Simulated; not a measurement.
Field-gradient calculation of IrP3 (part 2 of 2)

Continued. System: IrP3 (Im-3, 16 atoms in the cell). Method: DFT, r2SCAN, plane-wave PAW, default files, scalar-relativistic, frozen cores, no spin polarisation; cutoff 500 eV, 6×6×6 k-mesh, Fermi–Dirac smearing of 0.05 eV. The structure derives from a Materials Project entry. It belongs to a series of runs on one base structure; here: functional r2SCAN.

Geometry of the input (Å; fractional positions):
```
-4.0218  4.0218  4.0218
4.0218  -4.0218  4.0218
4.0218  4.0218  -4.0218
P  0.1388  0.7843  0.6455
P  0.1388  0.4934  0.3545
P  0.8612  0.5066  0.6455
P  0.3545  0.1388  0.4934
P  0.8612  0.2157  0.3545
P  0.6455  0.1388  0.7843
P  0.5066  0.6455  0.8612
P  0.6455  0.8612  0.5066
P  0.4934  0.3545  0.1388
P  0.3545  0.8612  0.2157
P  0.2157  0.3545  0.8612
P  0.7843  0.6455  0.1388
Ir 0.5000  -0.0000  -0.0000
Ir 0.5000  0.5000  0.5000
Ir -0.0000  0.5000  0.0000
Ir 0.0000  0.0000  0.5000
```

Output, continued
```
  k-point 1: bands = ["-82.3738", "-82.3738", "-82.3738", "-82.3738", "-38.7170", "-38.7170", "-38.7168", "-38.7142", "-38.7142", "-38.7139", "-38.7120", "-38.7118", "-38.5186", "-38.5186", "-38.5183", "-38.5151", "-3.6120", "-1.9880", "-1.9121", "0.2231", "0.3631", "0.5384", "0.6002", "0.7509", "0.9277", "2.0753", "2.2178", "2.2776", "4.7912", "4.8201", "5.0533", "5.5421", "5.7498", "5.7697", "5.7796", "6.3412", "6.3453", "6.4206", "6.6904", "7.0007", "7.7122", "7.8813", "8.1445", "8.1874", "8.2488", "8.4950", "8.5867", "8.6815", "9.0626", "9.0923", "9.2084", "9.2723", "9.4891", "9.5175", "9.7347", "9.7796", "10.0243", "10.1127", "10.2296", "10.3332", "10.7847", "10.8274", "10.9447", "12.4246", "13.4125", "13.6343", "13.8294", "13.8661", "14.1096", "14.7132", "14.9492", "15.0297", "15.4166", "15.6959", "15.8654", "16.0407", "16.1465", "16.6458", "17.0872", "17.3026"]
  k-point 2: bands = ["-82.3738", "-82.3738", "-82.3738", "-82.3738", "-38.7166", "-38.7166", "-38.7157", "-38.7146", "-38.7146", "-38.7134", "-38.7130", "-38.7122", "-38.5186", "-38.5186", "-38.5176", "-38.5158", "-3.3073", "-2.2809", "-1.9235", "-0.1932", "0.1251", "0.2488", "0.5475", "0.6626", "0.9782", "2.5500", "2.8092", "2.8213", "4.7396", "4.7673", "5.2865", "5.6258", "5.6940", "5.8359", "6.0606", "6.3119", "6.3180", "6.4146", "6.5595", "6.9654", "7.2669", "7.7258", "7.8611", "7.9542", "8.3225", "8.5792", "8.6218", "8.9363", "9.0484", "9.1318", "9.1667", "9.3152", "9.4528", "9.6066", "9.6993", "9.8190", "9.8393", "9.9433", "10.2733", "10.5031", "10.5821", "10.6038", "10.8267", "11.6083", "13.4057", "13.7923", "13.9493", "14.2107", "14.4263", "14.7296", "15.2008", "15.3191", "15.5402", "15.6516", "15.8409", "15.9227", "16.0689", "16.8395", "16.8493", "17.1459"]
  k-point 17: bands = ["-82.3738", "-82.3738", "-82.3738", "-82.3738", "-38.7176", "-38.7176", "-38.7151", "-38.7151", "-38.7151", "-38.7120", "-38.7120", "-38.7120", "-38.5205", "-38.5167", "-38.5167", "-38.5167", "-2.5013", "-2.5013", "-1.5384", "-0.9404", "-0.9404", "-0.9404", "0.7620", "0.7620", "0.7620", "3.7929", "3.7929", "3.7929", "5.2513", "5.2513", "5.2513", "5.8390", "5.8470", "5.8470", "5.8470", "6.1827", "6.8890", "6.8890", "6.9045", "6.9045", "7.9531", "7.9531", "7.9531", "8.0263", "8.0263", "8.0355", "8.6137", "8.6137", "8.6137", "8.8915", "8.8915", "8.8915", "8.9277", "8.9277", "8.9277", "9.5325", "9.5325", "9.6599", "9.7893", "9.7893", "9.7893", "10.4183", "10.4183", "10.4183", "13.6016", "13.6016", "13.6016", "15.0209", "15.0209", "15.0209", "15.8527", "15.8527", "15.8527", "16.4818", "16.4818", "16.4818", "16.5042", "17.3526", "17.3526", "17.3526"]
--- Löwdin populations: 16 sites ---
  site symbol       q [e]
     0      P      4.9857
     1      P      4.9857
     2      P      4.9857
     3      P      4.9857
     4      P      4.9857
     5      P      4.9857
     6      P      4.9857
     7      P      4.9857
     8      P      4.9857
     9      P      4.9857
    10      P      4.9857
    11      P      4.9857
    12     Ir     16.6521
    13     Ir     16.6521
    14     Ir     16.6521
    15     Ir     16.6521
  spilling = 0.012211 (of n_electrons = 128.000000)
```

File rho_z.tsv
```
# z_ang	rho[e/angstrom^3]
# format = dft-planar-average/11
# lattice	-4.021837324	4.021837324	4.021837324
# lattice	4.021837324	-4.021837324	4.021837324
# lattice	4.021837324	4.021837324	-4.021837324
# sites	16
# site	15	5.191823666	0.000000000	1.116751613
# site	15	2.851850983	0.000000000	1.116751613
# site	15	1.169986341	4.021837324	2.905085711
# site	15	1.116751613	2.851850983	0.000000000
# site	15	-1.169986341	4.021837324	2.905085711
# site	15	1.116751613	5.191823666	0.000000000
# site	15	4.021837324	2.905085711	1.169986341
# site	15	2.905085711	1.169986341	4.021837324
# site	15	0.000000000	1.116751613	2.851850983
# site	15	2.905085711	-1.169986341	4.021837324
# site	15	4.021837324	2.905085711	-1.169986341
# site	15	0.000000000	1.116751613	5.191823666
# site	77	-2.010918662	2.010918662	2.010918662
# site	77	2.010918662	2.010918662	2.010918662
# site	77	2.010918662	-2.010918662	2.010918662
# site	77	2.010918662	2.010918662	-2.010918662
0.000000	7.964024e-1
0.129000	7.833347e-1
0.258001	7.438895e-1
0.387001	6.793835e-1
0.516002	5.963875e-1
0.645002	5.074526e-1
0.774003	4.268765e-1
0.903003	3.648466e-1
1.032004	3.244320e-1
1.161004	3.022885e-1
1.290005	2.925998e-1
1.419005	2.908338e-1
1.548006	2.934488e-1
1.677006	2.971801e-1
1.806007	3.003133e-1
1.935007	3.029410e-1
2.064008	3.068799e-1
2.193008	3.154795e-1
2.322009	3.326500e-1
2.451009	3.636032e-1
2.580010	4.146610e-1
2.709010	4.887484e-1
2.838011	5.809931e-1
2.967011	6.785156e-1
3.096012	7.649960e-1
3.225012	8.281699e-1
3.354013	8.643162e-1
3.483013	8.757344e-1
3.612014	8.643162e-1
3.741014	8.281699e-1
3.870015	7.649960e-1
3.999015	6.785156e-1
4.128016	5.809931e-1
4.257016	4.887484e-1
4.386017	4.146610e-1
4.515017	3.636032e-1
4.644018	3.326500e-1
4.773018	3.154795e-1
4.902019	3.068799e-1
5.031019	3.029410e-1
5.160020	3.003133e-1
5.289020	2.971801e-1
5.418021	2.934488e-1
5.547021	2.908338e-1
5.676022	2.925998e-1
5.805022	3.022885e-1
5.934023	3.244320e-1
6.063023	3.648466e-1
6.192024	4.268765e-1
6.321024	5.074526e-1
6.450025	5.963875e-1
6.579025	6.793835e-1
6.708026	7.438895e-1
6.837026	7.833347e-1
```

File v_z.tsv
```
# z_ang	v_es[eV]	v_tot[eV]
# format = dft-planar-average/11
# xc	r2scan
# density_cutoff_ev	2000
# datasets	P=:simpson_from_first_knot:soft	Ir=:simpson_from_first_knot:soft
# lattice	-4.021837324	4.021837324	4.021837324
# lattice	4.021837324	-4.021837324	4.021837324
# lattice	4.021837324	4.021837324	-4.021837324
# sites	16
# site	15	5.191823666	0.000000000	1.116751613
# site	15	2.851850983	0.000000000	1.116751613
# site	15	1.169986341	4.021837324	2.905085711
# site	15	1.116751613	2.851850983	0.000000000
# site	15	-1.169986341	4.021837324	2.905085711
# site	15	1.116751613	5.191823666	0.000000000
# site	15	4.021837324	2.905085711	1.169986341
# site	15	2.905085711	1.169986341	4.021837324
# site	15	0.000000000	1.116751613	2.851850983
# site	15	2.905085711	-1.169986341	4.021837324
# site	15	4.021837324	2.905085711	-1.169986341
# site	15	0.000000000	1.116751613	5.191823666
# site	77	-2.010918662	2.010918662	2.010918662
# site	77	2.010918662	2.010918662	2.010918662
# site	77	2.010918662	-2.010918662	2.010918662
# site	77	2.010918662	2.010918662	-2.010918662
0.000000	4.808745e0	-7.525168e0
0.129000	4.728451e0	-7.567027e0
0.258001	4.543322e0	-7.635154e0
0.387001	4.363868e0	-7.642732e0
0.516002	4.264369e0	-7.524648e0
0.645002	4.281890e0	-7.235331e0
0.774003	4.429673e0	-6.817072e0
0.903003	4.690022e0	-6.336743e0
1.032004	5.021893e0	-5.844048e0
1.161004	5.385847e0	-5.390572e0
1.290005	5.778447e0	-4.969380e0
1.419005	6.201921e0	-4.576066e0
1.548006	6.600991e0	-4.258721e0
1.677006	6.882569e0	-4.053449e0
1.806007	6.986020e0	-3.993986e0
1.935007	6.903983e0	-4.123371e0
2.064008	6.671183e0	-4.461975e0
2.193008	6.325975e0	-4.992452e0
2.322009	5.837074e0	-5.717918e0
2.451009	5.108660e0	-6.733387e0
2.580010	4.102757e0	-8.081266e0
2.709010	2.914500e0	-9.638672e0
2.838011	1.723116e0	-1.122187e1
2.967011	6.934684e-1	-1.263299e1
3.096012	-7.888423e-2	-1.372123e1
3.225012	-5.742908e-1	-1.446156e1
3.354013	-8.262479e-1	-1.487006e1
3.483013	-8.977805e-1	-1.499133e1
3.612014	-8.262479e-1	-1.487006e1
3.741014	-5.742908e-1	-1.446156e1
3.870015	-7.888423e-2	-1.372123e1
3.999015	6.934684e-1	-1.263299e1
4.128016	1.723116e0	-1.122187e1
4.257016	2.914500e0	-9.638672e0
4.386017	4.102757e0	-8.081266e0
4.515017	5.108660e0	-6.733387e0
4.644018	5.837074e0	-5.717918e0
4.773018	6.325975e0	-4.992452e0
4.902019	6.671183e0	-4.461975e0
5.031019	6.903983e0	-4.123371e0
5.160020	6.986020e0	-3.993986e0
5.289020	6.882569e0	-4.053449e0
5.418021	6.600991e0	-4.258721e0
5.547021	6.201921e0	-4.576066e0
5.676022	5.778447e0	-4.969380e0
5.805022	5.385847e0	-5.390572e0
5.934023	5.021893e0	-5.844048e0
6.063023	4.690022e0	-6.336743e0
6.192024	4.429673e0	-6.817072e0
6.321024	4.281890e0	-7.235331e0
6.450025	4.264369e0	-7.524648e0
6.579025	4.363868e0	-7.642732e0
6.708026	4.543322e0	-7.635154e0
6.837026	4.728451e0	-7.567027e0
```

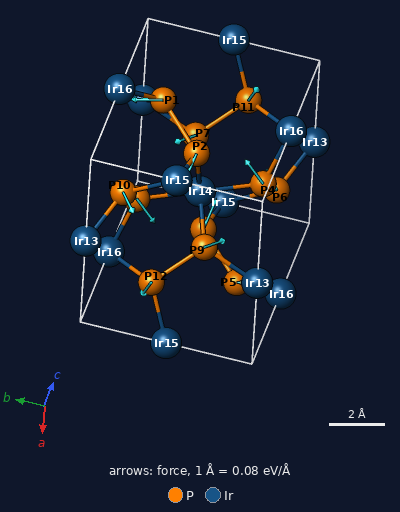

**Figure 1.** Forces on the atoms as teal arrows (ball-and-stick view of the cell of the calculation, seen at an oblique angle; atoms are numbered from 1 in the order of the input). The largest act on all 12 P atoms (0.10 eV/Å). The geometry is not a stationary point of this energy.

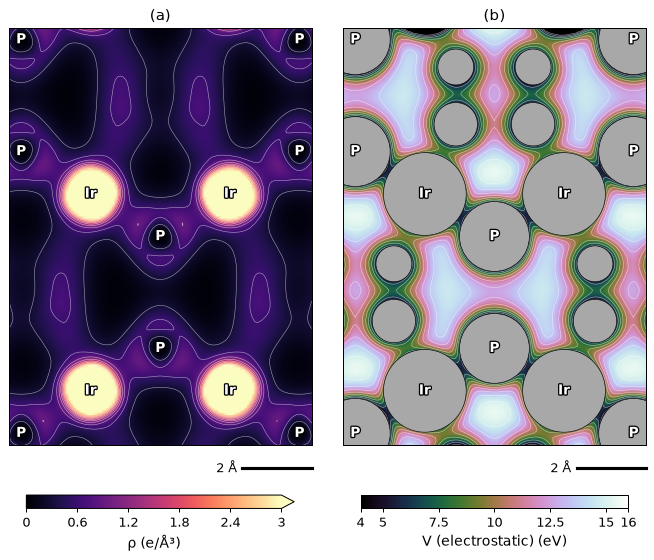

**Figure 2.** (a) valence pseudo-density; (b) electrostatic potential (local pseudopotential plus Hartree) felt by an electron on the (101̄) plane of the conventional cell. Grey discs, where drawn, cover atomic cores. Atoms in the plane: P and Ir. P–Ir (2.36 Å): ρ at the midpoint is about 0.71 e/Å³. Away from the nuclei the density in this plane falls to 0.05 e/Å³ at its lowest. Outside the cores the potential energy rises away from the atoms and is highest about 1.8 Å from the nearest atoms; outside the discs it spans about 11 eV, and its zero is arbitrary. The plotted fields are those of the smooth pseudo-waves, so they aren't physical inside the PAW spheres.

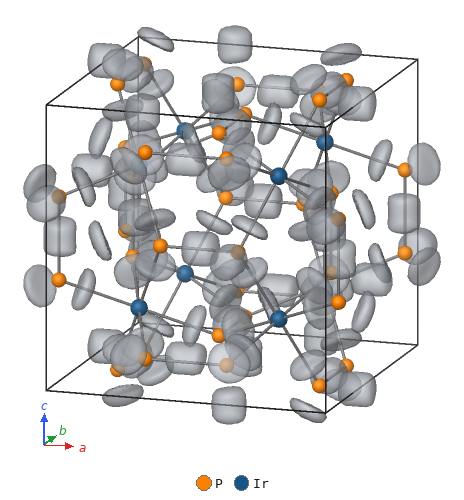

**Figure 3.** Isosurface of the electron localisation function at 0.8 (grey), seen slightly off an axis. Only the valence region is drawn (cores and ρ < 0.01 e/Å³ removed). Sticks mark near contacts. The outline is the cell set on symmetry axes. Along the contacts the grid gives the following. P–P (2.23 Å): the ELF peaks at about 0.90 between the atoms (a shared electron pair). P–Ir (2.36 Å): the ELF is about 0.50 at the midpoint.

Time and hardware: the run behind this (16 atoms in its input) needed 43 s of wall time on one thread of Intel Xeon Platinum 8488C (Sapphire Rapids), with a peak memory of 1.4 GiB. Command: `dft run input.yaml --threads 1 --pin off --max-ram 3072MiB --backend cpu --events-out ev --progress --plain --runs-dir out`. The host was shared, and the program was a development build.
